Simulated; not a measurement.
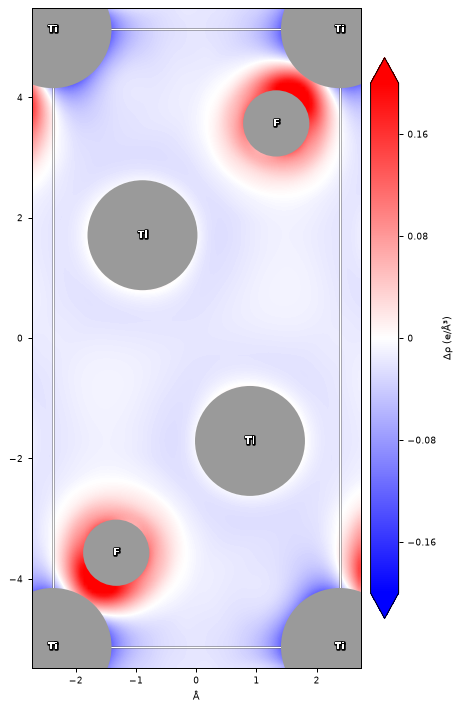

Figure 1: TiTl2F6. Density of the crystal less the sum of free-atom densities: a map on the (110) plane of the conventional cell, with grey discs over the atomic cores. Cores are masked to 1.0 Å (Ti), 0.9 Å (Tl) and 0.6 Å (F).

Space group P-3m1; the calculation finds a residual pressure of about 4 GPa at this fixed cell. Effective Hubbard U: 4.0 eV on Ti d. The cell comes from a database of computed structures, not from a measurement.

The calculation used DFT PBE+U, scalar-relativistic, plane waves, PAW.

Core electrons are frozen (PAW), so the fields are smoothed inside the atomic spheres.

Question: Where does charge go when the atoms form this crystal?

Answer: F–Ti (1.88 Å): Δρ is +0.11 e/Å³ at the midpoint (inside or at the edge of a masked core, so read it with care).
- Over the whole cell, outside the masked cores, the largest gain, 0.26 e/Å³, lies 0.7 Å from a fluorine nucleus and 1.2 Å from a titanium one, and the largest loss lies at the edge of the masked core of Ti.
- The rearranged charge, half the integral of |Δρ|, is about 0.22 e an atom.
- Bader charges: Ti +2.55, Tl +0.90 and F −0.73 e.

Question: Does the calculation give a gap?

Answer: It is gapped, with a Kohn–Sham gap of 4.1 eV on the k-point mesh.

The run behind this (9 atoms in its input) took 75 s on 2 threads of Arm Neoverse N1, with a peak memory of 0.77 GiB. The command was `dft run input.yaml --threads 2 --pin off --max-ram 4096MiB --backend cpu --events-out ev --progress --plain --runs-dir out`. The host was shared, so the time is rough. The program was a development build.
